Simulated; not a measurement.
# Run report: TiSi, single-point calculation

The run: single-point calculation of TiSi (Cmmm, 2 atoms in the cell). Method and program: DFT, PBE, plane waves, PAW, spin-polarised.

The structure derives from a Materials Project entry. Some settings of this run were made unusual or wrong on purpose. Figures and captions count atoms from 1; the log counts them from 0 in places.

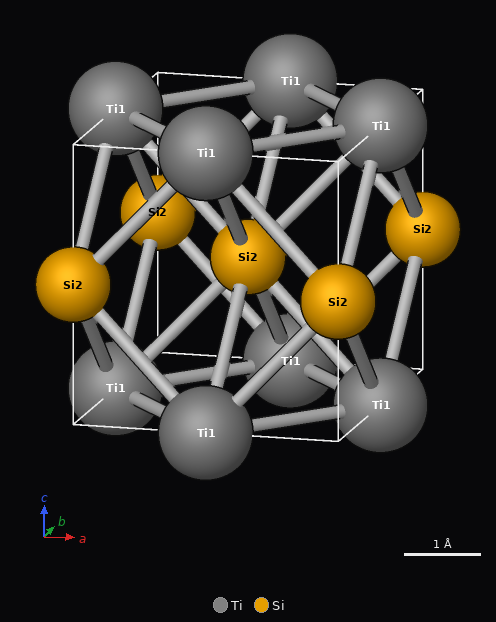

The structure as given in the input (ball-and-stick view of the cell 2 times as large as that of the calculation, set on its symmetry axes, seen slightly off an axis; atoms are numbered from 1 in the order of the input).

The input
```yaml
crystal:
  lattice:
    - [1.816178, -2.117624, 0.0]
    - [1.816178, 2.117624, 0.0]
    - [0.0, 0.0, 3.803934]
  atoms:
    - { symbol: Ti, position: [0.5, 0.5, 0.0] }
    - { symbol: Si, position: [0.0, 0.0, 0.5] }
basis:
  ecutwfc: 420
kpoints:
  mp_grid: { grid: [18, 18, 12] }
hamiltonian:
  xc: pbe
scf:
  occupations: { method: gaussian, width: 0.15 }
  max_iter: 100
output:
  forces: true
  eigenvalues: true
  stress: true
magnetization:
  spin_polarized: true
  initial_magnetization: 7
```

Machine: 1 thread of Arm Neoverse V1, 24 GiB of memory available, shared host.

Run as:
```bash
dft run input.yaml --threads 1 --pin off --max-ram 2560MiB --backend cpu --events-out ev --progress --plain --runs-dir out
```

Output
```
Warning: where an SCF of this run starts from atoms to list the orders of its open shells, Ti (site 0, from 0) starts with 2.00 μB on its 3d shell, in the place of the 3.50 μB that the deck gives it: its open shells can hold no more by Hund's first rule. To start from spheres of the given moment, type scf.initial_density.shell_occupations: []
Warning: where an SCF of this run starts from atoms to list the orders of its open shells, Si (site 1, from 0) starts with 2.00 μB on its 3p shell, in the place of the 3.50 μB that the deck gives it: its open shells can hold no more by Hund's first rule. To start from spheres of the given moment, type scf.initial_density.shell_occupations: []
Engine: dft, aarch64-unknown-linux-gnu
Pseudopotentials: kind: paw
Pseudopotential: Ti, paw, valence charge 12, recommended cutoff 420 eV (normal), Ti.paw
Pseudopotential: Si, paw, valence charge 4, recommended cutoff 420 eV (normal), Si.paw
Functional definition: PBE
  parameter kappa = 0.804
  parameter beta = 0.06672455060314922
  exchange = pbe_x(kappa = kappa, mu = beta*pi^2/3)
  correlation = pbe_c(beta = beta)
Crystal: 2 atoms, lattice volume = 29.260 Å³
Basis set: ecut = 420 eV, 573 PW (Γ), exchange–correlation on 40×40×54 points (8 copies of the dense FFT grid, shifted against one another)
Bands: 16, of which v1, the nominal top of the filled ones, is band 8 counted from 1 (7 counted from 0)
Symmetry: 8 space group operations
Space group: Cmmm (ITA 65), of the structure as read, at distance tolerance 3.1e-5 Å
Magnetic group: BNS 65.481 (UNI 579), of the structure as read, at distance tolerance 3.1e-5 Å
k-points: 637 of 3888
Non-local potential: Ti, projectors of the file, l = 0: 3, l = 1: 2, l = 2: 3, l = 3: 1
Non-local potential: Si, projectors of the file, l = 0: 2, l = 1: 2, l = 2: 2
PAW form: soft (Blöchl's): semilocal exchange-correlation on the pseudo side does not see the compensation charge
PAW one-centre angular grid: Ti, 590 points (default); XC on 64 Gauss nodes
PAW one-centre angular grid: Si, 110 points (default); XC on 64 Gauss nodes
Initial density: superposition of atomic densities (chi_scale 0.1, normalization cell)
Starting moments: Σ|m| = 7 μB on 2 of 2 sites
Initial wavefunctions: pseudopotential atomic-orbital guess
Functional: x = pbe(κ = 0.804, μ = 0.2195149727645171), c = pbe(β = 0.06672455060314922)
SCF iter   1: F=—  HF=-3118.563934 eV  |F-HF|=—  |Δ(HF+E_count)|=         —  Δρ=9.17e-2 (↑9.17e-2 ↓5.53e-2)  dr2=3.24e0  dr2_m=1.13e0  M=7.000 μB ∫|m|=7.000 μB  β_m=0.30  ethr=3.10e-3  ⟨swp⟩=5.2  Hψ=100237  notcnv=0
Mixer restart at iter 1: flushing history
preconditioner: auto → none  [metal: Δε(μ)=0.004 eV  Ē_g=8.816 eV  σ=0.150 eV  W_gap=0.01  n_scr=6 (ndim 8)  ℏωp=19.4 eV  f_vac=0.000  D(μ)=1.24/eV (n_scr^D=6)  sad-step TF]
SCF iter   2: F=—  HF=-3135.947401 eV  |F-HF|=—  |Δ(HF+E_count)|=         —  Δρ=1.22e-1 (↑1.22e-1 ↓8.55e-2)  dr2=9.52e-1  dr2_m=2.76e0  M=0.796 μB ∫|m|=0.797 μB  β_m=0.30  ethr=3.10e-3  ⟨swp⟩=2.6  Hψ=43831  notcnv=0  defer=1527
Mixer restart at iter 2: flushing history
SCF iter   3: F=—  HF=-3135.939628 eV  |F-HF|=—  |Δ(HF+E_count)|=   7.77e-3  Δρ=8.06e-2 (↑8.06e-2 ↓6.97e-2)  dr2=1.64e-1  dr2_m=1.48e0  M=0.611 μB ∫|m|=0.612 μB  β_m=0.58  ethr=3.10e-3  ⟨swp⟩=2.6  Hψ=37684  notcnv=0  defer=1531
SCF iter   4: F=—  HF=-3136.527910 eV  |F-HF|=—  |Δ(HF+E_count)|=   5.88e-1  Δρ=2.84e-2 (↑2.84e-2 ↓1.40e-2)  dr2=3.21e-1  dr2_m=8.88e-2  M=0.164 μB ∫|m|=0.166 μB  β_m=0.52  ethr=1.03e-3  ⟨swp⟩=2.0  Hψ=39469  notcnv=0  defer=2667
SCF iter   5: F=—  HF=-3136.544443 eV  |F-HF|=—  |Δ(HF+E_count)|=   1.65e-2  Δρ=4.94e-3 (↑3.25e-3 ↓4.94e-3)  dr2=3.98e-3  dr2_m=3.80e-3  M=0.052 μB ∫|m|=0.062 μB  β_m=0.55  ethr=1.03e-3  ⟨swp⟩=2.4  Hψ=38881  notcnv=0  defer=2717
SCF iter   6: F=—  HF=-3136.546179 eV  |F-HF|=—  |Δ(HF+E_count)|=   1.74e-3  Δρ=1.26e-3 (↑1.26e-3 ↓8.47e-4)  dr2=8.20e-5  dr2_m=2.71e-4  M=0.017 μB ∫|m|=0.028 μB  β_m=0.78  ethr=2.49e-5  ⟨swp⟩=2.5  Hψ=38269  notcnv=0  defer=2668
SCF iter   7: F=—  HF=-3136.546799 eV  |F-HF|=—  |Δ(HF+E_count)|=   6.19e-4  Δρ=4.42e-4 (↑3.68e-4 ↓4.42e-4)  dr2=7.95e-6  dr2_m=4.22e-5  M=0.005 μB ∫|m|=0.009 μB  β_m=0.89  ethr=5.12e-7  ⟨swp⟩=2.0  Hψ=30910  notcnv=0  defer=2668
SCF iter   8: F=—  HF=-3136.546877 eV  |F-HF|=—  |Δ(HF+E_count)|=   7.81e-5  Δρ=5.87e-5 (↑4.82e-5 ↓5.87e-5)  dr2=4.79e-7  dr2_m=7.00e-7  M=0.000 μB ∫|m|=0.001 μB  β_m=0.94  ethr=4.97e-8  ⟨swp⟩=2.0  Hψ=30926  notcnv=0  defer=2668
SCF iter   9: F=—  HF=-3136.546878 eV  |F-HF|=—  |Δ(HF+E_count)|=   1.29e-6  Δρ=8.94e-6 (↑8.14e-6 ↓8.94e-6)  dr2=4.32e-8  dr2_m=1.16e-8  M=-0.000 μB ∫|m|=0.000 μB  β_m=0.97  ethr=3.00e-9  ⟨swp⟩=2.0  Hψ=29009  notcnv=0  defer=2668
SCF iter  10: F=—  HF=-3136.546878 eV  |F-HF|=—  |Δ(HF+E_count)|=   3.54e-8  Δρ=1.43e-6 (↑1.21e-6 ↓1.43e-6)  dr2=8.05e-10  dr2_m=2.48e-10  M=-0.000 μB ∫|m|=0.000 μB  β_m=0.91  ethr=2.70e-10  ⟨swp⟩=2.3  Hψ=27544  notcnv=0  defer=2668
SCF iter  11: F=—  HF=-3136.546878 eV  |F-HF|=—  |Δ(HF+E_count)|=  4.34e-10  Δρ=2.69e-7 (↑2.60e-7 ↓2.69e-7)  dr2=1.84e-11  dr2_m=1.45e-11  M=-0.000 μB ∫|m|=0.000 μB  β_m=0.96  ethr=5.03e-12  ⟨swp⟩=2.0  Hψ=29208  notcnv=0  defer=2668
SCF iter  12: F=-3136.546878 eV  HF=-3136.546878 eV  |F-HF|=0.00e0  |Δ(HF+E_count)|=  4.82e-11  Δρ=6.61e-8 (↑6.61e-8 ↓5.59e-8)  dr2=3.19e-12  dr2_m=7.06e-13  M=0.000 μB ∫|m|=0.000 μB  ethr=1.00e-12  ⟨swp⟩=5.3  Hψ=76757  notcnv=0
SCF 1 converged in 12 iterations: F = -3136.546878 eV  dr2 = 3.19e-12
  greatest PAW one-centre occupation: 0.999 electrons in one spin orbital (limit 2), on the Ti atom at site 0 (counted from 0), in its partial waves of l = 0
```

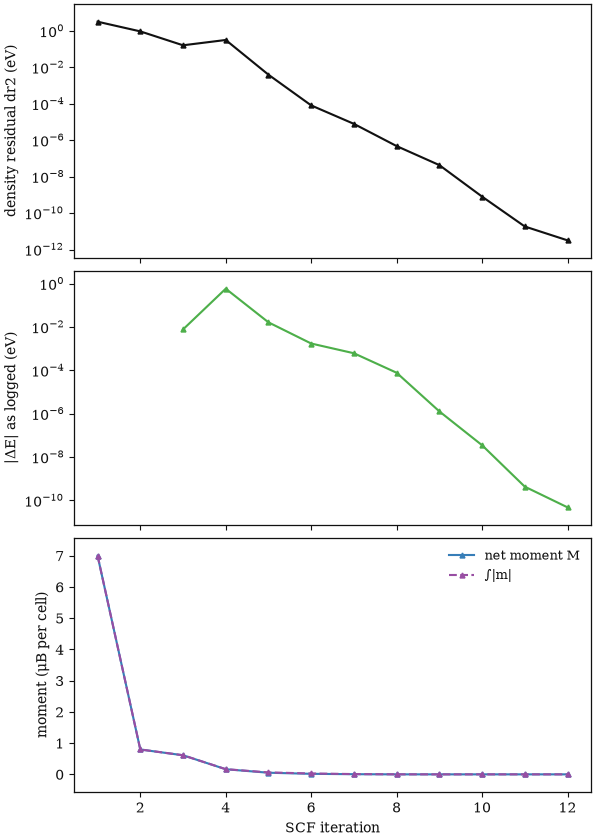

Convergence of the self-consistent field: density residual dr2, size of the energy change and magnetic moment against the SCF iteration. The residual falls almost steadily, with no more than small rises. The net moment goes from 7.0 to 0.0 μB per cell, and ∫|m| falls to zero.

```
WARN: the starting moments were not kept: the SCF closed with an absolute magnetisation of 1.1e-6 μB, where they sum to 7 μB in size (2 sites). That is at most 0.1 of that sum. Measured as dr2_m measures the in/out step, that magnetisation stands 1.9e-13 eV from none, at or under the dr2_threshold of 1.0e-7 eV: it is no larger than a step whose dr2_m would equal this threshold. The system may hold no moment; this SCF shows only that its start led to no more than that. To try another start: raise the starting moments (crystal.atoms[].spin, magnetization.per_species, magnetization.initial_magnetization, or on a non-collinear deck that types none of these the spinor_matrix: blocks that start its atoms; where the total moment is fixed, keep their sum and leave initial_magnetization as it is; typed ones take the place of any that the run laid by itself, positive ones on a crystal's lanthanoids without a Hubbard term where scf.initial_density.shell_occupations: [] is typed) or, if the notice of its spin-set hold's release reads "site moments contracting" or "site moments show no strong build", lengthen the hold (scf.mixing.spin_hold: { on: { confirm: 4 } }). Each may lead to a state that holds a moment. A second SCF, from the converged charge density, with the starting moments and any scf.initial_density.shell_occupations laid on it anew, would have followed, and was not run: the deck does not ask for one (magnetization.retry_lost_moments is false, the default). To let it run, set magnetization.retry_lost_moments: true and run the deck again, where that key's refused combinations let it; where memory then withholds it, that run's warning says so.
SCF converged after 12 iterations
Magnetization: 0.0000 μB (8.0000 up, 8.0000 down)
Absolute magnetization: 0.0000 μB (∫|ρ↑−ρ↓|, with the PAW one-centre terms)
Spin contamination: 0.0000 ħ² per cell (⟨S²⟩ above its minimum at these occupations)
Per-site moments (μB) at R_I (Å): [(2.6364936989091454e-7, 1.0848029274859814), (-1.0334880163609435e-7, 1.0848029274859814)]
Free energy (F): -3136.546878 eV
Harris-Foulkes:  -3136.546878 eV  (|F-HF|=0.00e0)
Internal energy: -3136.534113 eV  (E = F + TS)
E sigma→0 (E₀):  -3136.540496 eV
Entropy (-TS):   -0.012765 eV (-6.383 meV/atom)
Fermi energy:    13.370773 eV
--- Per-component energies (eV) ---
  E_band       = -128.514324
  E_kinetic    = 316.697786
  E_local      = -958.680949  (includes V_loc(G=0)·N_el)
  E_nonlocal   = 33.846982
  E_hartree    = 412.599594
  E_xc         = -154.710901
  E_vxc        = -171.501582  (∫ρ·V_xc dr)
  E_paw        = -1560.749315  (= ΣΔE_a)
  E_vpaw       = -174.075946  (= ΣTr[D̂ρ^β])
  E_aug_tail   = 0.000146  (compensation charges beyond the density's cutoff)
  E_ewald      = -1225.537457
  E_smearing   = -0.012765  (= −TS)
  E_closure    = 0.000000  (closes the sum)
  Σ components = -3136.546878   (vs F -3136.546878, Δ=0.00e0)
--- Forces (eV/Å), atoms counted from 1 ---
  atom   1  Ti     0.00000000     0.00000000     0.00000000
  atom   2  Si     0.00000000     0.00000000     0.00000000
  max |Σ_I F_I| component: 1.97e-31 eV/Å
--- Stress (GPa, compression-positive) ---
        0.118009       0.000000       0.000000
        0.000000      -0.357108       0.000000
        0.000000       0.000000       0.427731
  P = ⅓ Tr σ = 0.0629 GPa (0.629 kbar)
--- Band table (eV; the first three rows and the last of 1274) ---
  k-point 0 ↑: bands = ["-43.3082", "-19.7248", "-19.3132", "-19.2058", "1.6443", "10.9729", "11.6912", "12.2385", "15.0320", "15.7100", "16.2825", "18.5331", "19.3349", "19.7252", "21.7998", "25.8021"]
  k-point 1 ↑: bands = ["-43.3080", "-19.7276", "-19.3131", "-19.2057", "1.7104", "10.3731", "12.1750", "12.2571", "14.9291", "15.6547", "16.2878", "18.7304", "19.4530", "19.9468", "21.6841", "25.7347"]
  k-point 2 ↑: bands = ["-43.3077", "-19.7354", "-19.3128", "-19.2054", "1.9020", "9.4643", "12.3086", "12.7700", "14.6858", "15.5157", "16.3021", "19.2516", "19.7768", "20.5489", "21.3837", "25.5772"]
  k-point 636 ↓: bands = ["-43.1726", "-19.7561", "-19.6847", "-19.6189", "8.5309", "9.5617", "10.0022", "10.2268", "15.5097", "15.9526", "16.0308", "17.4408", "17.5186", "18.3861", "18.6842", "20.1468"]
```

What the run reported

| quantity | value |
| --- | --- |
| outcome | converged |
| space group (tolerance 0.01 Å) | Cmmm (65) |
| electrons treated | 16 |
| free energy | −3136.5469 eV |
| Fermi energy | 13.371 eV |
| gap on the k-point mesh | none (metallic) |
| net moment of the cell | 0.00 μB |
| integrated absolute moment | 0.00 μB |
| pressure | 0.06 GPa |
| largest force (length of the vector) | under 0.001 eV/Å |
| wall time | 47 s |
| peak memory | 0.71 GiB |

The input was spoiled on purpose: a spin that needn't suit the system (`magnetization`). It hardly changed the energy here: the run converged to that of the sound run within 1 meV per atom. Warnings of the run: starting moments were lost or changed.
